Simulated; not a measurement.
# Single-point calculation of WS$_{2}$

- system: WS$_{2}$ (6 atoms in the cell)
- method: DFT, PBE, dispersion d3bj, plane waves, PAW, spin-polarised

The structure derives from a Materials Project entry. Some settings of this run were made unusual or wrong on purpose.

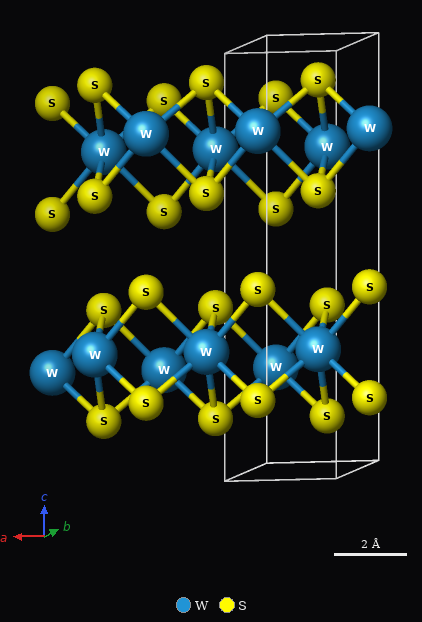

Fig. 1: The structure (ball-and-stick view of the cell of the calculation, repeated 3 × 2 × 1, seen at an oblique angle). Near neighbours in the crystal (not all of them lie inside the picture): W has 6 S at 2.41 Å; S has 3 W at 2.41 Å.

**Outcome**

```csv
quantity,value
outcome,converged
space group (tolerance 0.01 Å),P6₃/mmc (194)
electrons treated,52
free energy,−24385.3200 eV
Fermi energy,12.508 eV
gap on the k-point mesh,0.89 eV
net moment of the cell,0.00 μB
integrated absolute moment,0.00 μB
pressure,−0.01 GPa
largest force (length of the vector),under 0.001 eV/Å
hardware,"1 thread of Arm Neoverse V1, 24 GiB of memory available, shared host"
wall time,23 s
peak memory,0.5 GiB
```

**Notes**

This input holds a deliberate fault: a spin that needn't suit the system (`magnetization`). It hardly changed the energy here: the run converged to that of the sound run within 1 meV per atom. Warnings of the run: starting moments were lost or changed.

**Input file**
```yaml
crystal:
  lattice:
    - [3.1541582987, 0.0, 0.0]
    - [-1.5770791494, 2.7315812143, 0.0]
    - [0.0, 0.0, 12.1454746117]
  atoms:
    - { symbol: W, position: [0.3333333333, 0.6666666667, 0.7500219004] }
    - { symbol: W, position: [0.6666666667, 0.3333333333, 0.2499780996] }
    - { symbol: S, position: [0.3333333333, 0.6666666667, 0.1203226762] }
    - { symbol: S, position: [0.6666666667, 0.3333333333, 0.6203665186] }
    - { symbol: S, position: [0.3333333333, 0.6666666667, 0.3796334814] }
    - { symbol: S, position: [0.6666666667, 0.3333333333, 0.8796773238] }
basis:
  ecutwfc: 420
kpoints:
  mp_grid: { grid: [12, 12, 2] }
hamiltonian:
  xc: pbe
  dispersion: d3bj
scf:
  occupations: { method: gaussian, width: 0.02 }
  max_iter: 50
output:
  forces: true
  eigenvalues: true
  stress: true
magnetization:
  spin_polarized: true
  initial_magnetization: 7
```

Command:
```bash
dft run input.yaml --threads 1 --pin off --max-ram 2560MiB --backend cpu --events-out ev --progress --plain --runs-dir out
```

**Output**
```
Engine: dft, aarch64-unknown-linux-gnu
Pseudopotentials: kind: paw
Pseudopotential: W, paw, valence charge 14, recommended cutoff 420 eV (normal), W.paw
Pseudopotential: S, paw, valence charge 6, recommended cutoff 420 eV (normal), S.paw
Functional definition: PBE
  parameter kappa = 0.804
  parameter beta = 0.06672455060314922
  exchange = pbe_x(kappa = kappa, mu = beta*pi^2/3)
  correlation = pbe_c(beta = beta)
Crystal: 6 atoms, lattice volume = 104.643 Å³
Basis set: ecut = 420 eV, 2033 PW (Γ), exchange–correlation on 48×48×180 points (8 copies of the dense FFT grid, shifted against one another)
Bands: 36, of which v1, the nominal top of the filled ones, is band 26 counted from 1 (25 counted from 0)
Symmetry: 12 space group operations
Space group: P-3m1 (ITA 164), of the structure as read, at distance tolerance 4.7e-5 Å
Magnetic group: BNS 164.85 (UNI 1315), of the structure as read, at distance tolerance 4.7e-5 Å
k-points: 38 of 288
Non-local potential: W, projectors of the file, l = 0: 3, l = 1: 2, l = 2: 2, l = 3: 1
Non-local potential: S, projectors of the file, l = 0: 2, l = 1: 2, l = 2: 2
PAW form: soft (Blöchl's): semilocal exchange-correlation on the pseudo side does not see the compensation charge
PAW one-centre angular grid: W, 590 points (default); XC on 64 Gauss nodes
PAW one-centre angular grid: S, 110 points (default); XC on 64 Gauss nodes
Initial density: superposition of atomic densities (chi_scale 0.1, normalization cell)
Starting moments: Σ|m| = 7 μB on 6 of 6 sites
Initial wavefunctions: pseudopotential atomic-orbital guess
Functional: x = pbe(κ = 0.804, μ = 0.2195149727645171), c = pbe(β = 0.06672455060314922)
SCF iter   1: F=—  HF=-24372.302276 eV  |F-HF|=—  |Δ(HF+E_count)|=         —  Δρ=2.71e-2 (↑2.39e-2 ↓2.71e-2)  dr2=2.09e0  dr2_m=4.06e-1  M=7.000 μB ∫|m|=7.002 μB  β_m=0.30  ethr=3.10e-3  ⟨swp⟩=7.1  Hψ=12859  notcnv=0
Mixer restart at iter 1: flushing history
preconditioner: auto → Kerker (q_TF=auto, 2.428 Å⁻¹)  [metal: Δε(μ)=0.005 eV  Ē_g=9.193 eV  σ=0.020 eV  W_gap=0.13  n_scr=26 (ndim 8)  ℏωp=21.8 eV  f_vac=0.000  D(μ)=9.31/eV (n_scr^D=98)]
spin=Collinear: Kerker preconditioning applied to the charge; magnetization (m = ρ↑ − ρ↓) channel mixes plain (no charge-response kernel on spin).
SCF iter   2: F=—  HF=-24384.617097 eV  |F-HF|=—  |Δ(HF+E_count)|=         —  Δρ=4.70e-2 (↑4.70e-2 ↓4.65e-2)  dr2=1.71e0  dr2_m=1.80e0  M=0.000 μB ∫|m|=0.167 μB  β_m=0.30  ethr=3.10e-3  ⟨swp⟩=1.0  Hψ=3345  notcnv=0
Mixer restart at iter 2: flushing history
preconditioner: auto → Resta (q_TF=auto, 2.428 Å⁻¹)  ε∞=6.1  [insulator: Δε(μ)=0.317 eV  Ē_g=9.681 eV  σ=0.020 eV  W_gap=1.00  n_scr=26 (ndim 8)  ℏωp=21.8 eV  f_vac=0.000  D(μ)=0.00/eV (n_scr^D=0)  ε∞_Penn≈6.1]
spin=Collinear: Resta preconditioning applied to the charge; magnetization (m = ρ↑ − ρ↓) channel mixes plain (no charge-response kernel on spin).
SCF iter   3: F=—  HF=-24384.862261 eV  |F-HF|=—  |Δ(HF+E_count)|=   2.45e-1  Δρ=3.31e-2 (↑3.31e-2 ↓3.30e-2)  dr2=8.60e-1  dr2_m=8.84e-1  M=0.000 μB ∫|m|=0.121 μB  β_m=0.65  ethr=3.10e-3  ⟨swp⟩=1.5  Hψ=3029  notcnv=0  defer=135
SCF iter   4: F=—  HF=-24385.315419 eV  |F-HF|=—  |Δ(HF+E_count)|=   4.53e-1  Δρ=2.63e-3 (↑2.63e-3 ↓2.29e-3)  dr2=2.44e-2  dr2_m=2.68e-4  M=0.000 μB ∫|m|=0.014 μB  β_m=0.82  ethr=1.65e-3  ⟨swp⟩=2.3  Hψ=4903  notcnv=0  defer=139
SCF iter   5: F=—  HF=-24385.318264 eV  |F-HF|=—  |Δ(HF+E_count)|=   2.84e-3  Δρ=4.79e-4 (↑4.33e-4 ↓4.79e-4)  dr2=2.01e-3  dr2_m=5.58e-6  M=0.000 μB ∫|m|=0.003 μB  β_m=0.90  ethr=4.69e-5  ⟨swp⟩=3.2  Hψ=5441  notcnv=0  defer=168
SCF iter   6: F=—  HF=-24385.319664 eV  |F-HF|=—  |Δ(HF+E_count)|=   1.40e-3  Δρ=2.02e-4 (↑1.97e-4 ↓2.02e-4)  dr2=4.78e-4  dr2_m=3.52e-7  M=0.000 μB ∫|m|=0.001 μB  β_m=0.95  ethr=3.86e-6  ⟨swp⟩=2.1  Hψ=3956  notcnv=0  defer=168
SCF iter   7: F=—  HF=-24385.319896 eV  |F-HF|=—  |Δ(HF+E_count)|=   2.32e-4  Δρ=8.79e-5 (↑8.04e-5 ↓8.79e-5)  dr2=5.16e-5  dr2_m=2.53e-8  M=0.000 μB ∫|m|=0.000 μB  β_m=0.91  ethr=9.20e-7  ⟨swp⟩=2.0  Hψ=4028  notcnv=0  defer=168
SCF iter   8: F=—  HF=-24385.319950 eV  |F-HF|=—  |Δ(HF+E_count)|=   5.41e-5  Δρ=3.45e-5 (↑3.04e-5 ↓3.45e-5)  dr2=9.25e-6  dr2_m=9.81e-9  M=0.000 μB ∫|m|=0.000 μB  β_m=0.96  ethr=9.92e-8  ⟨swp⟩=2.0  Hψ=3935  notcnv=0  defer=168
SCF iter   9: F=—  HF=-24385.319956 eV  |F-HF|=—  |Δ(HF+E_count)|=   6.32e-6  Δρ=7.38e-6 (↑7.38e-6 ↓6.84e-6)  dr2=3.31e-7  dr2_m=5.21e-10  M=0.000 μB ∫|m|=0.000 μB  β_m=0.98  ethr=1.78e-8  ⟨swp⟩=2.0  Hψ=4094  notcnv=0  defer=168
SCF iter  10: F=—  HF=-24385.319957 eV  |F-HF|=—  |Δ(HF+E_count)|=   4.95e-7  Δρ=1.46e-6 (↑1.42e-6 ↓1.46e-6)  dr2=1.68e-8  dr2_m=4.75e-12  M=0.000 μB ∫|m|=0.000 μB  β_m=0.99  ethr=6.37e-10  ⟨swp⟩=2.1  Hψ=4100  notcnv=0  defer=168
SCF iter  11: F=-24385.319957 eV  HF=-24385.319957 eV  |F-HF|=2.47e-10  |Δ(HF+E_count)|=   1.69e-8  Δρ=3.23e-7 (↑3.23e-7 ↓3.04e-7)  dr2=5.51e-10  dr2_m=6.12e-13  M=0.000 μB ∫|m|=0.000 μB  ethr=3.22e-11  ⟨swp⟩=8.4  Hψ=10680  notcnv=0
SCF 1 converged in 11 iterations: F = -24385.319957 eV  dr2 = 5.51e-10
  greatest PAW one-centre occupation: 1.000 electrons in one spin orbital (limit 2), on the W atom at site 1 (counted from 0), in its partial waves of l = 0
```

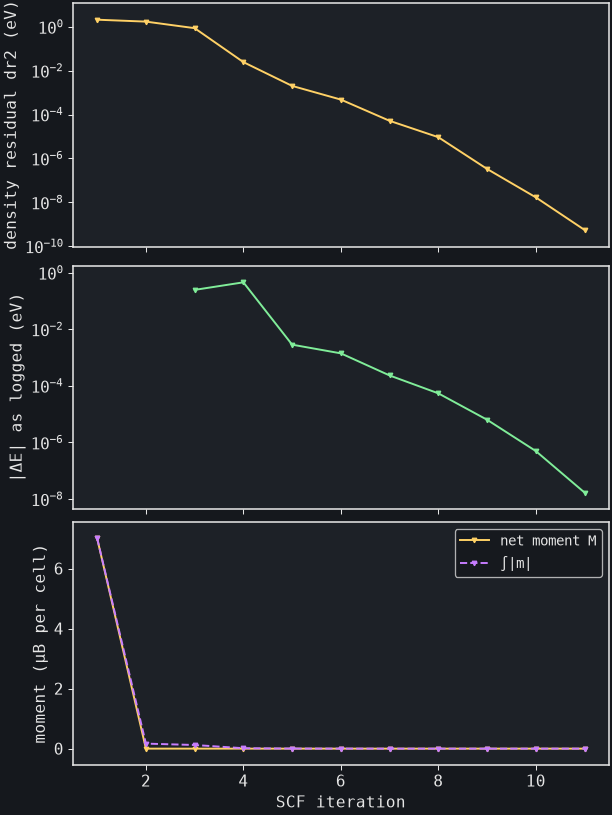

Fig. 2: Convergence of the self-consistent field: density residual dr2, size of the energy change and magnetic moment against the SCF iteration. The residual falls at every step. The net moment goes from 7.0 to 0.0 μB per cell, and ∫|m| falls to zero.

```
WARN: the starting moments were not kept: the SCF closed with an absolute magnetisation of 6.3e-7 μB, where they sum to 7 μB in size (6 sites). That is at most 0.1 of that sum. Measured as dr2_m measures the in/out step, that magnetisation stands 2.2e-14 eV from none, at or under the dr2_threshold of 1.0e-7 eV: it is no larger than a step whose dr2_m would equal this threshold. The system may hold no moment; this SCF shows only that its start led to no more than that. To try another start: raise the starting moments (crystal.atoms[].spin, magnetization.per_species, magnetization.initial_magnetization, or on a non-collinear deck that types none of these the spinor_matrix: blocks that start its atoms; where the total moment is fixed, keep their sum and leave initial_magnetization as it is; typed ones take the place of any that the run laid by itself, positive ones on a crystal's lanthanoids without a Hubbard term where scf.initial_density.shell_occupations: [] is typed) or, if the notice of its spin-set hold's release reads "site moments contracting" or "site moments show no strong build", lengthen the hold (scf.mixing.spin_hold: { on: { confirm: 4 } }). Each may lead to a state that holds a moment. A second SCF, from the converged charge density, with the starting moments and any scf.initial_density.shell_occupations laid on it anew, would have followed, and was not run: the deck does not ask for one (magnetization.retry_lost_moments is false, the default). To let it run, set magnetization.retry_lost_moments: true and run the deck again, where that key's refused combinations let it; where memory then withholds it, that run's warning says so.
SCF converged after 11 iterations
Magnetization: 0.0000 μB (26.0000 up, 26.0000 down)
Absolute magnetization: 0.0000 μB (∫|ρ↑−ρ↓|, with the PAW one-centre terms)
Spin contamination: 0.0000 ħ² per cell (⟨S²⟩ above its minimum at these occupations)
Per-site moments (μB) at R_I (Å): [(-1.0991795971154746e-7, 0.9930889852168103), (-1.0991795968226263e-7, 0.99308898521681), (6.236174773043806e-8, 0.9930891215409103), (6.078982177230631e-8, 0.9930889852168103), (6.078982181700349e-8, 0.99308898521681), (6.236174782132548e-8, 0.9930891215409098)]
Free energy (F): -24385.319957 eV
Harris-Foulkes:  -24385.319957 eV  (|F-HF|=2.47e-10)
Internal energy: -24385.319957 eV  (E = F + TS)
E sigma→0 (E₀):  -24385.319957 eV
Fermi energy:    12.507762 eV
--- Per-component energies (eV) ---
  E_band       = -357.676715
  E_kinetic    = 1334.623714
  E_local      = -3363.105446  (includes V_loc(G=0)·N_el)
  E_nonlocal   = 114.822911
  E_hartree    = 1328.799701
  E_xc         = -925.238887
  E_vxc        = -831.351309  (∫ρ·V_xc dr)
  E_paw        = -19526.334944  (= ΣΔE_a)
  E_vpaw       = -270.265218  (= ΣTr[D̂ρ^β])
  E_aug_tail   = -0.000123  (compensation charges beyond the density's cutoff)
  E_ewald      = -3346.276675
  E_disp       = -2.610208  (pairwise vdW)
  E_smearing   = -0.000000  (= −TS)
  E_closure    = 0.000000  (closes the sum)
  Σ components = -24385.319957   (vs F -24385.319957, Δ=0.00e0)
--- Forces (eV/Å), atoms counted from 1 ---
  atom   1  W      0.00000000    -0.00000000    -0.00011006
  atom   2  W     -0.00000000     0.00000000     0.00011006
  atom   3  S      0.00000000     0.00000000     0.00008835
  atom   4  S     -0.00000000    -0.00000000    -0.00043629
  atom   5  S      0.00000000     0.00000000     0.00043629
  atom   6  S     -0.00000000     0.00000000    -0.00008835
  max |Σ_I F_I| component: 9.25e-18 eV/Å
--- Stress (GPa, compression-positive) ---
       -0.009997      -0.000000       0.000000
       -0.000000      -0.009997      -0.000000
        0.000000      -0.000000      -0.022139
  P = ⅓ Tr σ = -0.0140 GPa (-0.140 kbar)
--- Band table (eV; the first three rows and the last of 76) ---
  k-point 0 ↑: bands = ["-62.5265", "-62.5265", "-26.8272", "-26.8272", "-26.6452", "-26.6452", "-26.6452", "-26.6452", "-3.6446", "-3.3623", "-2.1360", "-1.6099", "4.3001", "5.5001", "8.0737", "8.5476", "8.5476", "8.5658", "8.5658", "9.7738", "9.7738", "9.8417", "9.8417", "10.6402", "10.7663", "12.0623", "14.3124", "14.3124", "14.3254", "14.3254", "14.3321", "14.3321", "14.5617", "14.5617", "16.7852", "17.0038"]
  k-point 1 ↑: bands = ["-62.5265", "-62.5265", "-26.8272", "-26.8272", "-26.6452", "-26.6452", "-26.6452", "-26.6452", "-3.5227", "-3.5223", "-1.8595", "-1.8590", "4.8101", "4.8110", "8.5565", "8.5565", "8.5565", "8.5565", "9.1132", "9.1142", "9.8077", "9.8077", "9.8077", "9.8077", "11.7528", "11.7535", "14.2991", "14.2991", "14.2992", "14.2992", "14.4657", "14.4657", "14.4659", "14.4659", "16.8988", "16.8988"]
  k-point 2 ↑: bands = ["-62.5252", "-62.5252", "-26.8227", "-26.8226", "-26.6704", "-26.6703", "-26.6510", "-26.6510", "-3.5263", "-3.2440", "-2.0837", "-1.5729", "4.4425", "5.6416", "7.9044", "8.2350", "8.2652", "8.6595", "8.6854", "9.3392", "9.5842", "9.6582", "9.8374", "10.7662", "10.7837", "11.8149", "14.1926", "14.2143", "14.2156", "14.2801", "14.3066", "14.4704", "14.5056", "14.5667", "17.3287", "17.5297"]
  k-point 37 ↓: bands = ["-62.5050", "-62.5050", "-26.9181", "-26.9181", "-26.8825", "-26.8825", "-26.7502", "-26.7502", "-0.9589", "-0.9589", "-0.8955", "-0.8955", "5.5010", "5.5013", "5.9013", "5.9013", "6.8192", "6.8195", "7.1958", "7.1958", "8.2753", "8.2753", "8.8913", "8.8913", "11.3544", "11.3546", "13.3216", "13.3216", "14.5628", "14.5637", "15.4245", "15.4245", "16.8202", "16.8202", "18.5296", "18.5296"]
```
